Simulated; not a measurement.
**ZrS: one change and its effect**

System: ZrS (Fm-3m, 2 atoms in the cell).
Method of run 1: DFT r2SCAN, scalar-relativistic, plane waves, PAW, no spin polarisation.

The structure derives from an entry of the Crystallography Open Database. Text and figures count atoms from 1; the logs count them from 0 in places.

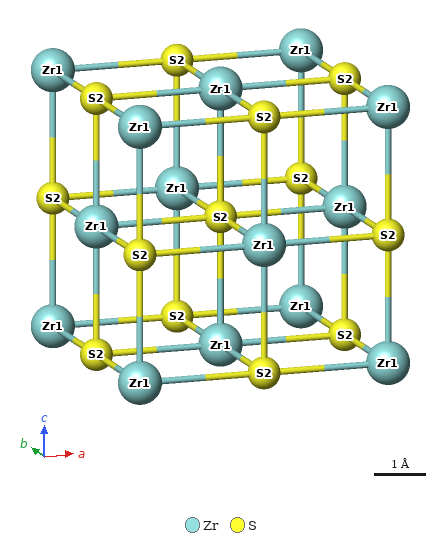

The input geometry (ball-and-stick view of the cell 4 times as large as that of the calculation, set on its symmetry axes, seen slightly off an axis; atoms are numbered from 1 in the order of the input). Near neighbours in the crystal (not all of them lie inside the picture): Zr has 6 S at 2.62 Å; S has 6 Zr at 2.62 Å.

**The input, run 1**
```yaml
crystal:
  lattice:
    - [0.0, 2.625, 2.625]
    - [2.625, 0.0, 2.625]
    - [2.625, 2.625, 0.0]
  atoms:
    - { symbol: Zr, position: [0.0, 0.0, 0.0] }
    - { symbol: S, position: [0.5, 0.5, 0.5] }
basis:
  ecutwfc: 500
kpoints:
  mp_grid: { grid: [18, 18, 18] }
hamiltonian:
  xc: r2scan
scf:
  occupations: { method: gaussian, width: 0.15 }
output:
  forces: true
  stress: true
  eigenvalues: true
  write_density: true
  write_potential: true
  elf: true
  volumetric_format: npy
```

Launched with:
```bash
dft run input.yaml --threads 1 --pin off --max-ram 2560MiB --backend cpu --events-out ev --progress --plain --runs-dir out
```

Hardware: 1 thread of AMD EPYC (Zen 3), 189 GiB of memory available, shared host.

**Output, shortened to warnings, some set-up lines, iterations and results (run 1)**
```
Basis set: ecut = 500 eV, 941 PW (Γ), exchange–correlation on 120×120×120 points (64 copies of the dense FFT grid, shifted against one another)
Symmetry: 48 space group operations
k-points: 195 of 5832
Initial density: superposition of atomic densities (neutral atoms: chi_scale 0, normalization atom), corrected by the library's trained network
[...]
SCF iter   1: F=—  HF=-5103.913453 eV  |F-HF|=—  |Δ(HF+E_count)|=         —  Δρ=7.30e-3  dr2=1.83e-2  dr2_τ=1.63e-2  ethr=1.77e-3  ⟨swp⟩=5.1  Hψ=33389  notcnv=0
SCF iter   2: F=—  HF=-5103.979459 eV  |F-HF|=—  |Δ(HF+E_count)|=   6.60e-2  Δρ=4.89e-3  dr2=8.45e-3  dr2_τ=1.66e-4  ethr=1.02e-4  ⟨swp⟩=2.0  Hψ=6852  notcnv=0  defer=454
SCF iter   3: F=—  HF=-5103.979220 eV  |F-HF|=—  |Δ(HF+E_count)|=   2.39e-4  Δρ=1.27e-3  dr2=7.71e-4  dr2_τ=1.57e-4  ethr=4.70e-5  ⟨swp⟩=2.4  Hψ=4510  notcnv=0  defer=454
SCF iter   4: F=—  HF=-5103.979134 eV  |F-HF|=—  |Δ(HF+E_count)|=   8.60e-5  Δρ=3.64e-4  dr2=2.72e-5  dr2_τ=2.00e-6  ethr=4.28e-6  ⟨swp⟩=2.1  Hψ=3773  notcnv=0  defer=454
SCF iter   5: F=—  HF=-5103.979157 eV  |F-HF|=—  |Δ(HF+E_count)|=   2.31e-5  Δρ=8.25e-5  dr2=2.15e-6  dr2_τ=1.18e-7  ethr=1.51e-7  ⟨swp⟩=2.2  Hψ=4341  notcnv=0  defer=454
SCF iter   6: F=—  HF=-5103.979160 eV  |F-HF|=—  |Δ(HF+E_count)|=   2.76e-6  Δρ=1.73e-5  dr2=1.35e-7  dr2_τ=1.96e-9  ethr=1.19e-8  ⟨swp⟩=2.1  Hψ=3942  notcnv=0  defer=454
SCF iter   7: F=-5103.979160 eV  HF=-5103.979160 eV  |F-HF|=4.84e-9  |Δ(HF+E_count)|=   1.99e-7  Δρ=5.73e-6  dr2=1.47e-8  dr2_τ=5.04e-10  ethr=5.56e-10  ⟨swp⟩=12.4  Hψ=21690  …
SCF 1 converged in 7 iterations: F = -5103.979160 eV  dr2 = 1.47e-8
SCF converged after 7 iterations
Free energy (F): -5103.979160 eV
Harris-Foulkes:  -5103.979160 eV  (|F-HF|=4.84e-9)
Internal energy: -5103.964027 eV  (E = F + TS)
E sigma→0 (E₀):  -5103.971593 eV
Entropy (-TS):   -0.015133 eV (-7.567 meV/atom)
Fermi energy:    14.813982 eV
--- Per-component energies (eV) ---
  E_band       = -84.378422
  E_kinetic    = 443.694974
  E_local      = -697.392543  (includes V_loc(G=0)·N_el)
  E_nonlocal   = 107.331379
  E_hartree    = 219.699973
  E_xc         = -249.454447
  E_vxc        = -307.987940  (∫ρ·V_xc dr)
  E_paw        = -3580.589397  (= ΣΔE_a)
  E_vpaw       = -86.084028  (= ΣTr[D̂ρ^β])
  E_aug_tail   = 0.000009  (compensation charges beyond the density's cutoff)
  E_vtau       = 16.660228  (kinetic-family band-sum trace: ∫τ·v_τ [+ j·A + Jᵃ·Aᵃ] dr)
  E_ewald      = -1346.979466
  E_core_change = -0.274508  (= ΣΔE_core)
  E_smearing   = -0.015133  (= −TS)
  E_closure    = 0.000000  (closes the sum)
  Σ components = -5103.979160   (vs F -5103.979160, Δ=0.00e0)
--- Forces (eV/Å), atoms counted from 1 ---
  atom   1  Zr    -0.00000000     0.00000000    -0.00000000
  atom   2  S      0.00000000    -0.00000000     0.00000000
  max |Σ_I F_I| component: 4.01e-30 eV/Å
--- Stress (GPa, compression-positive) ---
       -1.981924       0.000000      -0.000000
        0.000000      -1.981924       0.000000
        0.000000       0.000000      -1.981924
  P = ⅓ Tr σ = -1.9819 GPa (-19.819 kbar)
```

The input of run 2 differs as follows (lines with − go, lines with + come):
```diff
-  mp_grid: { grid: [18, 18, 18] }
+  mp_grid: { grid: [16, 16, 16] }
```

What does this change do to the results?

The free energy of run 2 is 0.32 meV per atom lower, which measures how much it depends on this numerical setting. The number of SCF iterations is the same. The irreducible k-points go from 195 to 145.

**Output, shortened to warnings, some set-up lines, iterations and results (run 2)**
```
Basis set: ecut = 500 eV, 941 PW (Γ), exchange–correlation on 120×120×120 points (64 copies of the dense FFT grid, shifted against one another)
Symmetry: 48 space group operations
k-points: 145 of 4096
Initial density: superposition of atomic densities (neutral atoms: chi_scale 0, normalization atom), corrected by the library's trained network
[...]
SCF iter   1: F=—  HF=-5103.913902 eV  |F-HF|=—  |Δ(HF+E_count)|=         —  Δρ=7.24e-3  dr2=1.77e-2  dr2_τ=1.63e-2  ethr=1.77e-3  ⟨swp⟩=5.1  Hψ=24879  notcnv=0
SCF iter   2: F=—  HF=-5103.980058 eV  |F-HF|=—  |Δ(HF+E_count)|=   6.62e-2  Δρ=4.87e-3  dr2=8.31e-3  dr2_τ=1.60e-4  ethr=9.84e-5  ⟨swp⟩=2.0  Hψ=5077  notcnv=0  defer=343
SCF iter   3: F=—  HF=-5103.979861 eV  |F-HF|=—  |Δ(HF+E_count)|=   1.97e-4  Δρ=1.28e-3  dr2=7.86e-4  dr2_τ=1.63e-4  ethr=4.62e-5  ⟨swp⟩=2.3  Hψ=3305  notcnv=0  defer=343
SCF iter   4: F=—  HF=-5103.979775 eV  |F-HF|=—  |Δ(HF+E_count)|=   8.64e-5  Δρ=3.68e-4  dr2=2.86e-5  dr2_τ=1.93e-6  ethr=4.37e-6  ⟨swp⟩=2.1  Hψ=2793  notcnv=0  defer=343
SCF iter   5: F=—  HF=-5103.979799 eV  |F-HF|=—  |Δ(HF+E_count)|=   2.43e-5  Δρ=8.38e-5  dr2=2.32e-6  dr2_τ=1.32e-7  ethr=1.59e-7  ⟨swp⟩=2.2  Hψ=3283  notcnv=0  defer=343
SCF iter   6: F=—  HF=-5103.979802 eV  |F-HF|=—  |Δ(HF+E_count)|=   2.93e-6  Δρ=1.86e-5  dr2=1.57e-7  dr2_τ=2.34e-9  ethr=1.29e-8  ⟨swp⟩=2.0  Hψ=2834  notcnv=0  defer=343
SCF iter   7: F=-5103.979802 eV  HF=-5103.979802 eV  |F-HF|=5.10e-9  |Δ(HF+E_count)|=   2.22e-7  Δρ=6.21e-6  dr2=1.78e-8  dr2_τ=6.27e-10  ethr=5.56e-10  ⟨swp⟩=12.5  Hψ=16206  …
SCF 1 converged in 7 iterations: F = -5103.979802 eV  dr2 = 1.78e-8
SCF converged after 7 iterations
Free energy (F): -5103.979802 eV
Harris-Foulkes:  -5103.979802 eV  (|F-HF|=5.10e-9)
Internal energy: -5103.966067 eV  (E = F + TS)
E sigma→0 (E₀):  -5103.972935 eV
Entropy (-TS):   -0.013736 eV (-6.868 meV/atom)
Fermi energy:    14.820766 eV
--- Per-component energies (eV) ---
  E_band       = -84.362865
  E_kinetic    = 443.693792
  E_local      = -697.415695  (includes V_loc(G=0)·N_el)
  E_nonlocal   = 107.335074
  E_hartree    = 219.719002
  E_xc         = -249.453182
  E_vxc        = -307.987684  (∫ρ·V_xc dr)
  E_paw        = -3580.591093  (= ΣΔE_a)
  E_vpaw       = -86.086736  (= ΣTr[D̂ρ^β])
  E_aug_tail   = 0.000009  (compensation charges beyond the density's cutoff)
  E_vtau       = 16.660919  (kinetic-family band-sum trace: ∫τ·v_τ [+ j·A + Jᵃ·Aᵃ] dr)
  E_ewald      = -1346.979466
  E_core_change = -0.274508  (= ΣΔE_core)
  E_smearing   = -0.013736  (= −TS)
  E_closure    = 0.000000  (closes the sum)
  Σ components = -5103.979802   (vs F -5103.979802, Δ=0.00e0)
--- Forces (eV/Å), atoms counted from 1 ---
  atom   1  Zr    -0.00000000     0.00000000     0.00000000
  atom   2  S      0.00000000     0.00000000    -0.00000000
  max |Σ_I F_I| component: 2.37e-30 eV/Å
--- Stress (GPa, compression-positive) ---
       -2.006593       0.000000       0.000000
        0.000000      -2.006593       0.000000
        0.000000       0.000000      -2.006593
  P = ⅓ Tr σ = -2.0066 GPa (-20.066 kbar)
```

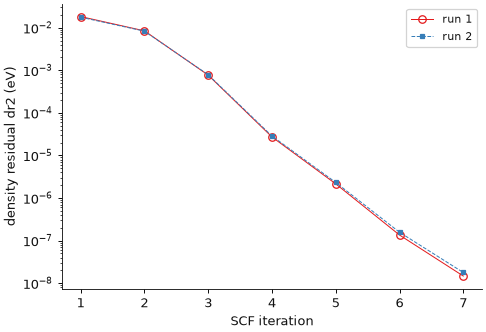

Convergence of the two runs: density residual dr2 against the SCF iteration. Run 1 takes 7 iterations in all, and run 2 takes 7.

**The two runs side by side**

```csv
quantity,run 1,run 2
outcome,converged,converged
free energy per atom (eV),−2551.9896,−2551.9899
"energy per atom, smearing taken to zero (eV)",−2551.9858,−2551.9865
gap on the mesh (eV),0.00,0.00
pressure (GPa),−1.98,−2.01
largest force (eV/Å),0.000,0.000
SCF iterations,7,7
irreducible k-points,195,145
plane waves at Γ,941,941
wall time (shared host),49 s,46 s
```
